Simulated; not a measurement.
## Run report: LiMg$_{8}$O$_{8}$ (charge +1), molecular dynamics (part 1 of 5)

The run: molecular dynamics of LiMg$_{8}$O$_{8}$ (defect cell, 17 atoms in the cell, total charge +1). Method and program: DFT PBE-D3(BJ), scalar-relativistic, plane waves, PAW, no spin polarisation.

The structure derives from an entry of the Crystallography Open Database. It belongs to a series of runs on one base structure; here: dynamics from the start. Figures and captions count atoms from 1; the log counts them from 0 in places.

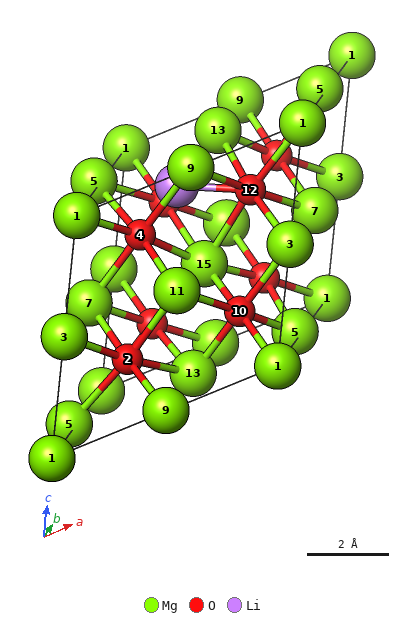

Fig. 1: The starting structure (ball-and-stick view of the cell of the calculation, seen slightly off an axis; atoms are numbered from 1 in the order of the input).

**Key numbers**

| quantity | value |
| --- | --- |
| outcome | finished |
| mean temperature over the second half | 772 K |
| trajectory | 300 steps, 300 fs |
| ensemble | nvt_langevin |
| temperature in the input | 900.0 K |
| time step | 1 fs |
| electrons treated | 130 |
| potential energy (free energy of the electrons) (last step) | −20167.8346 eV |
| Fermi energy (last step) | 8.738 eV |
| largest force (length of the vector) (last step) | 2.649 eV/Å |
| hardware | 1 thread of Intel Xeon (Emerald Rapids), 16 GiB of memory available, shared host |
| wall time | 10 min |
| peak memory | 0.56 GiB |

The input asks for low accuracy. The k-point mesh is coarse for a cell of this size, so the results may not be converged. So short a trajectory is not equilibrated. The logged temperature at the start can lie below the typed one, since it is counted over all degrees of freedom.

**Input**
```yaml
accuracy: low
crystal:
  lattice:
    - [0.0, 4.3971, 4.3971]
    - [4.3971, 0.0, 4.3971]
    - [4.3971, 4.3971, 0.0]
  atoms:
    - { symbol: Mg, position: [0.00135601, 0.00021159, -0.00097851] }
    - { symbol: O, position: [0.25403095, 0.25283557, 0.24113872] }
    - { symbol: Mg, position: [0.00135573, 0.00021045, 0.50033181] }
    - { symbol: O, position: [0.25403264, 0.2528395, 0.75296671] }
    - { symbol: Mg, position: [-0.03554262, 0.51207731, 0.01219988] }
    - { symbol: O, position: [0.25372961, 0.7489909, 0.24911615] }
    - { symbol: Mg, position: [0.00135601, 0.49890035, 0.50033283] }
    - { symbol: O, position: [0.25403119, 0.74100981, 0.75296353] }
    - { symbol: Mg, position: [0.51323444, -0.03670577, 0.0122037] }
    - { symbol: O, position: [0.7501619, 0.25257105, 0.24911034] }
    - { symbol: Mg, position: [0.50003853, 0.00021359, 0.50033485] }
    - { symbol: O, position: [0.74221603, 0.25283268, 0.75296028] }
    - { symbol: Mg, position: [0.51323549, 0.51208166, 0.01220454] }
    - { symbol: O, position: [0.75015756, 0.74897999, 0.24910543] }
    - { symbol: Mg, position: [0.5132339, 0.51208047, 0.46341829] }
    - { symbol: O, position: [0.75016255, 0.74898571, 0.75269423] }
    - { symbol: Li, position: [0.37604759, 0.37488124, 0.87500582] }
total_charge: 1
basis:
  ecutwfc: 420.0
kpoints:
  mp_grid: { grid: [2, 2, 2] }
hamiltonian:
  xc: pbe
  dispersion: d3bj
scf:
  occupations: { method: fermi_dirac, width: 0.02 }
  lower_state_search: "off"
md:
  timestep: 1
  n_steps: 300
  ensemble: nvt_langevin
  temperature: 900.0
  initial_velocities: maxwell_boltzmann
  seed: 654152
  friction: 0.005
```

Launched with:
```bash
dft run input.yaml --threads 1 --pin off --max-ram 3072MiB --backend cpu --events-out ev --progress --plain --runs-dir out
```

**The program's output**
```
Warning: md: disabling space-group detection — thermal motion breaks the input geometry's symmetry, so no spatial operation reduces the k-mesh or symmetrises the density; time reversal is kept, so that k and −k are solved as one point where they differ and the mesh holds both, and exact exchange and, on two spinor components, a DFT+U term hold to it where the run has them: on two components no moment then forms, and a state that bears one, which a typed moment (crystal.atoms[].spin; refused beside efield: under a hybrid functional) reaches, can lie lower, under hf by electronvolts; crystal.symmetry.detect: false (a key that needs symmetry detection or time reversal refuses this as the deck is read) with time_reversal: false beside it drops time reversal too
Engine: dft, x86_64-unknown-linux-gnu
Pseudopotentials: kind: paw
Pseudopotential: Mg, paw, valence charge 10, recommended cutoff 420 eV (normal), Mg.paw
Pseudopotential: O, paw, valence charge 6, recommended cutoff 420 eV (normal), O.paw
Pseudopotential: Li, paw, valence charge 3, recommended cutoff 420 eV (normal), Li.paw
Functional definition: PBE
  parameter kappa = 0.804
  parameter beta = 0.06672455060314922
  exchange = pbe_x(kappa = kappa, mu = beta*pi^2/3)
  correlation = pbe_c(beta = beta)
Crystal: 17 atoms, lattice volume = 170.031 Å³
Basis set: ecut = 420 eV, 3287 PW (Γ), exchange–correlation on 90×90×90 points (8 copies of the dense FFT grid, shifted against one another)
Bands: 82, of which v1, the nominal top of the filled ones, is band 65 counted from 1 (64 counted from 0)
Symmetry: 1 space group operations
k-points: 8
Non-local potential: Mg, projectors of the file, l = 0: 3, l = 1: 2, l = 2: 1
Non-local potential: O, projectors of the file, l = 0: 2, l = 1: 2, l = 2: 1
Non-local potential: Li, projectors of the file, l = 0: 3, l = 1: 2, l = 2: 1
PAW form: soft (Blöchl's): semilocal exchange-correlation on the pseudo side does not see the compensation charge
PAW one-centre angular grid: Mg, 110 points (default); XC on 64 Gauss nodes
PAW one-centre angular grid: O, 110 points (default); XC on 64 Gauss nodes
PAW one-centre angular grid: Li, 110 points (default); XC on 64 Gauss nodes
Initial density: superposition of atomic densities (neutral atoms scaled as one to the charged cell's electrons: chi_scale 0, normalization atom), corrected by the library's trained network
Initial wavefunctions: pseudopotential atomic-orbital guess
Functional: x = pbe(κ = 0.804, μ = 0.2195149727645171), c = pbe(β = 0.06672455060314922)
SCF iter   1: F=—  HF=-20169.664724 eV  |F-HF|=—  |Δ(HF+E_count)|=         —  Δρ=2.26e-2  dr2=5.03e-1  ethr=1.77e-3  ⟨swp⟩=6.0  Hψ=2774  notcnv=0  defer=8
preconditioner: auto → Resta (q_TF=auto, 2.609 Å⁻¹)  ε∞=3.4  [insulator: Δε(μ)=3.742 eV  Ē_g=14.749 eV  σ=0.020 eV  W_gap=1.00  n_scr=58 (ndim 8)  ℏωp=22.8 eV  f_vac=0.000  D(μ)=0.00/eV (n_scr^D=0)  ε∞_Penn≈3.4]
SCF iter   2: F=—  HF=-20169.501678 eV  |F-HF|=—  |Δ(HF+E_count)|=   1.63e-1  Δρ=1.01e-2  dr2=1.20e-1  ethr=3.87e-4  ⟨swp⟩=3.0  Hψ=1263  notcnv=0  defer=79
SCF iter   3: F=—  HF=-20169.467398 eV  |F-HF|=—  |Δ(HF+E_count)|=   3.43e-2  Δρ=1.71e-3  dr2=5.43e-3  ethr=9.21e-5  ⟨swp⟩=2.0  Hψ=1032  notcnv=0  defer=81
SCF iter   4: F=—  HF=-20169.467232 eV  |F-HF|=—  |Δ(HF+E_count)|=   1.66e-4  Δρ=3.52e-4  dr2=1.81e-4  ethr=4.17e-6  ⟨swp⟩=2.5  Hψ=1133  notcnv=0  defer=81
SCF iter   5: F=—  HF=-20169.467306 eV  |F-HF|=—  |Δ(HF+E_count)|=   7.43e-5  Δρ=4.12e-5  dr2=5.24e-6  ethr=1.40e-7  ⟨swp⟩=2.0  Hψ=767  notcnv=0  defer=81
SCF iter   6: F=—  HF=-20169.467446 eV  |F-HF|=—  |Δ(HF+E_count)|=   1.40e-4  Δρ=1.46e-5  dr2=3.63e-7  ethr=4.03e-9  ⟨swp⟩=2.0  Hψ=1031  notcnv=0  defer=81
SCF iter   7: F=—  HF=-20169.467446 eV  |F-HF|=—  |Δ(HF+E_count)|=   1.03e-7  Δρ=3.91e-6  dr2=3.93e-8  ethr=2.79e-10  ⟨swp⟩=2.0  Hψ=1063  notcnv=0  defer=81
SCF iter   8: F=-20169.467446 eV  HF=-20169.467446 eV  |F-HF|=1.31e-10  |Δ(HF+E_count)|=   8.89e-9  Δρ=8.98e-7  dr2=1.83e-9  ethr=1.31e-11  ⟨swp⟩=4.0  Hψ=1996  notcnv=0
SCF 1 converged in 8 iterations: F = -20169.467446 eV  dr2 = 1.83e-9
  greatest PAW one-centre occupation: 1.000 electrons in one spin orbital (limit 2), on the Li atom at site 16 (counted from 0), in its partial waves of l = 0
md step     0: t =     0.00 fs  T =   847.1 K  F+E_penalty+E_count = -20169.46744606 eV  E_kin = 1.861344 eV  (8 SCF iters)
Initial density: handed on by an earlier stage of this run
Initial wavefunctions: those handed on with the density
iter 1 solved again at ethr=5.45e-6 eV; its pass at ethr=3.10e-3 eV (dr2=7.08e-3 eV) is discarded
SCF iter   1: F=—  HF=-20169.455932 eV  |F-HF|=—  |Δ(HF+E_count)|=         —  Δρ=2.34e-3  dr2=7.57e-3  ethr=5.45e-6  ⟨swp⟩=3.1  Hψ=2932  notcnv=0
preconditioner: auto → Resta (q_TF=auto, 2.609 Å⁻¹)  ε∞=3.4  [insulator: Δε(μ)=3.759 eV  Ē_g=14.752 eV  σ=0.020 eV  W_gap=1.00  n_scr=58 (ndim 8)  ℏωp=22.8 eV  f_vac=0.000  D(μ)=0.00/eV (n_scr^D=0)  ε∞_Penn≈3.4]
SCF iter   2: F=—  HF=-20169.454451 eV  |F-HF|=—  |Δ(HF+E_count)|=   1.48e-3  Δρ=1.22e-3  dr2=2.20e-3  ethr=5.45e-6  ⟨swp⟩=2.0  Hψ=758  notcnv=0
SCF iter   3: F=—  HF=-20169.453902 eV  |F-HF|=—  |Δ(HF+E_count)|=   5.49e-4  Δρ=1.22e-4  dr2=3.60e-5  ethr=1.69e-6  ⟨swp⟩=2.0  Hψ=1124  notcnv=0
SCF iter   4: F=—  HF=-20169.453907 eV  |F-HF|=—  |Δ(HF+E_count)|=   4.69e-6  Δρ=4.03e-5  dr2=2.95e-6  ethr=2.77e-8  ⟨swp⟩=2.0  Hψ=1038  notcnv=0
SCF iter   5: F=—  HF=-20169.454014 eV  |F-HF|=—  |Δ(HF+E_count)|=   1.07e-4  Δρ=7.38e-6  dr2=1.78e-7  ethr=2.27e-9  ⟨swp⟩=2.0  Hψ=1109  notcnv=0
SCF iter   6: F=-20169.454014 eV  HF=-20169.454014 eV  |F-HF|=5.28e-9  |Δ(HF+E_count)|=   2.55e-8  Δρ=2.12e-6  dr2=1.03e-8  ethr=1.31e-11  ⟨swp⟩=4.0  Hψ=2227  notcnv=0
SCF 2 converged in 6 iterations: F = -20169.454014 eV  dr2 = 1.03e-8
md step     1: t =     1.00 fs  T =   871.4 K  F+E_penalty+E_count = -20169.45401407 eV  E_kin = 1.914875 eV  (6 SCF iters)
[... from here on the SCF iterations and repeated set-up lines of each step are left out, up to the last step ...]
SCF 3 converged in 6 iterations: F = -20169.414852 eV  dr2 = 9.43e-9
md step     2: t =     2.00 fs  T =   826.5 K  F+E_penalty+E_count = -20169.41485201 eV  E_kin = 1.816076 eV  (6 SCF iters)
md step     3: t =     3.00 fs  T =   787.9 K  F+E_penalty+E_count = -20169.35279839 eV  E_kin = 1.731415 eV  (6 SCF iters)
md step     4: t =     4.00 fs  T =   769.5 K  F+E_penalty+E_count = -20169.27033554 eV  E_kin = 1.690968 eV  (6 SCF iters)
md step     5: t =     5.00 fs  T =   741.9 K  F+E_penalty+E_count = -20169.17182648 eV  E_kin = 1.630369 eV  (4 SCF iters)
md step     6: t =     6.00 fs  T =   685.4 K  F+E_penalty+E_count = -20169.06274438 eV  E_kin = 1.506025 eV  (4 SCF iters)
md step     7: t =     7.00 fs  T =   615.8 K  F+E_penalty+E_count = -20168.95046059 eV  E_kin = 1.353067 eV  (4 SCF iters)
md step     8: t =     8.00 fs  T =   578.2 K  F+E_penalty+E_count = -20168.83965482 eV  E_kin = 1.270600 eV  (4 SCF iters)
md step     9: t =     9.00 fs  T =   560.5 K  F+E_penalty+E_count = -20168.73001084 eV  E_kin = 1.231719 eV  (4 SCF iters)
md step    10: t =    10.00 fs  T =   537.4 K  F+E_penalty+E_count = -20168.62312239 eV  E_kin = 1.180958 eV  (6 SCF iters)
md step    11: t =    11.00 fs  T =   492.8 K  F+E_penalty+E_count = -20168.52442700 eV  E_kin = 1.082922 eV  (4 SCF iters)
md step    12: t =    12.00 fs  T =   460.6 K  F+E_penalty+E_count = -20168.43766750 eV  E_kin = 1.012088 eV  (4 SCF iters)
md step    13: t =    13.00 fs  T =   446.3 K  F+E_penalty+E_count = -20168.36045205 eV  E_kin = 0.980664 eV  (4 SCF iters)
md step    14: t =    14.00 fs  T =   415.9 K  F+E_penalty+E_count = -20168.29158831 eV  E_kin = 0.913861 eV  (4 SCF iters)
md step    15: t =    15.00 fs  T =   382.6 K  F+E_penalty+E_count = -20168.23339062 eV  E_kin = 0.840678 eV  (4 SCF iters)
md step    16: t =    16.00 fs  T =   364.7 K  F+E_penalty+E_count = -20168.19150844 eV  E_kin = 0.801395 eV  (4 SCF iters)
md step    17: t =    17.00 fs  T =   351.6 K  F+E_penalty+E_count = -20168.16310040 eV  E_kin = 0.772522 eV  (4 SCF iters)
md step    18: t =    18.00 fs  T =   360.3 K  F+E_penalty+E_count = -20168.14536772 eV  E_kin = 0.791658 eV  (4 SCF iters)
md step    19: t =    19.00 fs  T =   358.5 K  F+E_penalty+E_count = -20168.13981190 eV  E_kin = 0.787785 eV  (4 SCF iters)
md step    20: t =    20.00 fs  T =   375.8 K  F+E_penalty+E_count = -20168.14214349 eV  E_kin = 0.825894 eV  (6 SCF iters)
md step    21: t =    21.00 fs  T =   399.3 K  F+E_penalty+E_count = -20168.15115893 eV  E_kin = 0.877474 eV  (4 SCF iters)
md step    22: t =    22.00 fs  T =   427.0 K  F+E_penalty+E_count = -20168.16623383 eV  E_kin = 0.938241 eV  (4 SCF iters)
md step    23: t =    23.00 fs  T =   447.8 K  F+E_penalty+E_count = -20168.18209436 eV  E_kin = 0.984014 eV  (4 SCF iters)
md step    24: t =    24.00 fs  T =   453.5 K  F+E_penalty+E_count = -20168.19594290 eV  E_kin = 0.996635 eV  (4 SCF iters)
md step    25: t =    25.00 fs  T =   475.5 K  F+E_penalty+E_count = -20168.20882931 eV  E_kin = 1.044851 eV  (4 SCF iters)
md step    26: t =    26.00 fs  T =   510.0 K  F+E_penalty+E_count = -20168.22027230 eV  E_kin = 1.120623 eV  (4 SCF iters)
md step    27: t =    27.00 fs  T =   538.6 K  F+E_penalty+E_count = -20168.22846876 eV  E_kin = 1.183574 eV  (4 SCF iters)
md step    28: t =    28.00 fs  T =   514.0 K  F+E_penalty+E_count = -20168.22669893 eV  E_kin = 1.129484 eV  (4 SCF iters)
md step    29: t =    29.00 fs  T =   471.4 K  F+E_penalty+E_count = -20168.21548078 eV  E_kin = 1.035964 eV  (4 SCF iters)
md step    30: t =    30.00 fs  T =   484.7 K  F+E_penalty+E_count = -20168.19746859 eV  E_kin = 1.065128 eV  (6 SCF iters)
md step    31: t =    31.00 fs  T =   475.3 K  F+E_penalty+E_count = -20168.16916983 eV  E_kin = 1.044359 eV  (4 SCF iters)
md step    32: t =    32.00 fs  T =   474.3 K  F+E_penalty+E_count = -20168.13093551 eV  E_kin = 1.042166 eV  (4 SCF iters)
md step    33: t =    33.00 fs  T =   459.2 K  F+E_penalty+E_count = -20168.08346054 eV  E_kin = 1.009118 eV  (4 SCF iters)
md step    34: t =    34.00 fs  T =   464.4 K  F+E_penalty+E_count = -20168.02809976 eV  E_kin = 1.020428 eV  (4 SCF iters)
md step    35: t =    35.00 fs  T =   460.1 K  F+E_penalty+E_count = -20167.96838379 eV  E_kin = 1.010938 eV  (4 SCF iters)
md step    36: t =    36.00 fs  T =   446.4 K  F+E_penalty+E_count = -20167.91021966 eV  E_kin = 0.981017 eV  (4 SCF iters)
md step    37: t =    37.00 fs  T =   426.2 K  F+E_penalty+E_count = -20167.85983299 eV  E_kin = 0.936521 eV  (4 SCF iters)
md step    38: t =    38.00 fs  T =   407.4 K  F+E_penalty+E_count = -20167.81942118 eV  E_kin = 0.895132 eV  (4 SCF iters)
md step    39: t =    39.00 fs  T =   389.5 K  F+E_penalty+E_count = -20167.79246595 eV  E_kin = 0.855840 eV  (4 SCF iters)
md step    40: t =    40.00 fs  T =   379.1 K  F+E_penalty+E_count = -20167.77964310 eV  E_kin = 0.832969 eV  (6 SCF iters)
md step    41: t =    41.00 fs  T =   366.2 K  F+E_penalty+E_count = -20167.78029510 eV  E_kin = 0.804753 eV  (4 SCF iters)
md step    42: t =    42.00 fs  T =   389.0 K  F+E_penalty+E_count = -20167.79833239 eV  E_kin = 0.854763 eV  (4 SCF iters)
md step    43: t =    43.00 fs  T =   449.8 K  F+E_penalty+E_count = -20167.83473112 eV  E_kin = 0.988357 eV  (4 SCF iters)
md step    44: t =    44.00 fs  T =   471.1 K  F+E_penalty+E_count = -20167.88573445 eV  E_kin = 1.035279 eV  (4 SCF iters)
md step    45: t =    45.00 fs  T =   525.4 K  F+E_penalty+E_count = -20167.94378250 eV  E_kin = 1.154526 eV  (4 SCF iters)
md step    46: t =    46.00 fs  T =   604.0 K  F+E_penalty+E_count = -20168.00524858 eV  E_kin = 1.327192 eV  (4 SCF iters)
md step    47: t =    47.00 fs  T =   638.2 K  F+E_penalty+E_count = -20168.06665735 eV  E_kin = 1.402388 eV  (4 SCF iters)
md step    48: t =    48.00 fs  T =   651.1 K  F+E_penalty+E_count = -20168.12567774 eV  E_kin = 1.430823 eV  (4 SCF iters)
md step    49: t =    49.00 fs  T =   706.5 K  F+E_penalty+E_count = -20168.18063464 eV  E_kin = 1.552447 eV  (4 SCF iters)
md step    50: t =    50.00 fs  T =   741.9 K  F+E_penalty+E_count = -20168.22695927 eV  E_kin = 1.630244 eV  (6 SCF iters)
md step    51: t =    51.00 fs  T =   748.2 K  F+E_penalty+E_count = -20168.26131555 eV  E_kin = 1.644068 eV  (4 SCF iters)
md step    52: t =    52.00 fs  T =   742.2 K  F+E_penalty+E_count = -20168.28311111 eV  E_kin = 1.630867 eV  (4 SCF iters)
md step    53: t =    53.00 fs  T =   756.4 K  F+E_penalty+E_count = -20168.29467870 eV  E_kin = 1.662022 eV  (4 SCF iters)
md step    54: t =    54.00 fs  T =   779.0 K  F+E_penalty+E_count = -20168.29234198 eV  E_kin = 1.711865 eV  (4 SCF iters)
md step    55: t =    55.00 fs  T =   805.4 K  F+E_penalty+E_count = -20168.27349545 eV  E_kin = 1.769899 eV  (4 SCF iters)
md step    56: t =    56.00 fs  T =   799.1 K  F+E_penalty+E_count = -20168.23929476 eV  E_kin = 1.755856 eV  (4 SCF iters)
md step    57: t =    57.00 fs  T =   799.4 K  F+E_penalty+E_count = -20168.18954969 eV  E_kin = 1.756599 eV  (4 SCF iters)
md step    58: t =    58.00 fs  T =   717.7 K  F+E_penalty+E_count = -20168.13023857 eV  E_kin = 1.577045 eV  (4 SCF iters)
md step    59: t =    59.00 fs  T =   703.0 K  F+E_penalty+E_count = -20168.06925354 eV  E_kin = 1.544808 eV  (4 SCF iters)
md step    60: t =    60.00 fs  T =   673.6 K  F+E_penalty+E_count = -20168.00876984 eV  E_kin = 1.480132 eV  (6 SCF iters)
md step    61: t =    61.00 fs  T =   647.7 K  F+E_penalty+E_count = -20167.95197346 eV  E_kin = 1.423300 eV  (4 SCF iters)
md step    62: t =    62.00 fs  T =   632.7 K  F+E_penalty+E_count = -20167.90180134 eV  E_kin = 1.390369 eV  (4 SCF iters)
md step    63: t =    63.00 fs  T =   581.9 K  F+E_penalty+E_count = -20167.86278982 eV  E_kin = 1.278660 eV  (4 SCF iters)
md step    64: t =    64.00 fs  T =   570.7 K  F+E_penalty+E_count = -20167.83770685 eV  E_kin = 1.254025 eV  (4 SCF iters)
md step    65: t =    65.00 fs  T =   556.3 K  F+E_penalty+E_count = -20167.82438141 eV  E_kin = 1.222402 eV  (4 SCF iters)
md step    66: t =    66.00 fs  T =   544.3 K  F+E_penalty+E_count = -20167.82095467 eV  E_kin = 1.196165 eV  (4 SCF iters)
md step    67: t =    67.00 fs  T =   521.8 K  F+E_penalty+E_count = -20167.83022781 eV  E_kin = 1.146524 eV  (4 SCF iters)
md step    68: t =    68.00 fs  T =   567.1 K  F+E_penalty+E_count = -20167.85428439 eV  E_kin = 1.246126 eV  (4 SCF iters)
md step    69: t =    69.00 fs  T =   605.3 K  F+E_penalty+E_count = -20167.89087585 eV  E_kin = 1.330178 eV  (4 SCF iters)
md step    70: t =    70.00 fs  T =   603.1 K  F+E_penalty+E_count = -20167.93693198 eV  E_kin = 1.325373 eV  (6 SCF iters)
md step    71: t =    71.00 fs  T =   620.9 K  F+E_penalty+E_count = -20167.98790464 eV  E_kin = 1.364367 eV  (4 SCF iters)
md step    72: t =    72.00 fs  T =   670.0 K  F+E_penalty+E_count = -20168.04325513 eV  E_kin = 1.472333 eV  (4 SCF iters)
```
